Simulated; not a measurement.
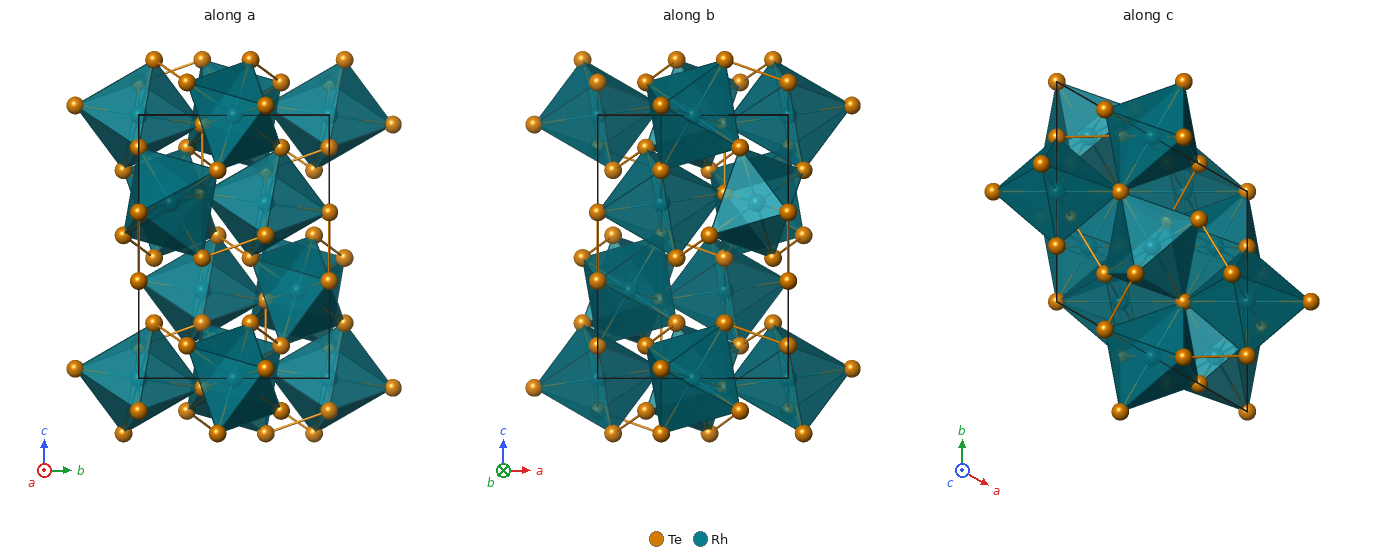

Shown here is a polyhedral view of the crystal, taken along the a axis, along the b axis and along the c axis. Thin lines show the conventional unit cell, with boundary atoms drawn in all their periodic places. Some atoms of the next cells are drawn as well.

The composition is Te8Rh3.

What lies around Rh?

Answer. Six Te in a distorted octahedral arrangement.

Is the bonded network molecular, chain-like, layered or three-dimensional?

Answer. The bonds build a three-dimensional framework.

Name the polyhedra and say how they connect.

Answer. The polyhedra are RhTe6 octahedra; they share corners.

Origin of the cell: a structure listed in the Materials Project. Earlier steps of the study may have refined or changed the cell and positions. It went into a calculation with the program.

Run time: the PBE single point behind this (11 atoms in its input) needed 4.1 s on 4 threads of Intel Xeon Platinum 8259CL (Skylake/Cascade Lake), with a peak memory of 0.94 GiB. The host was shared, and the program was a development build.
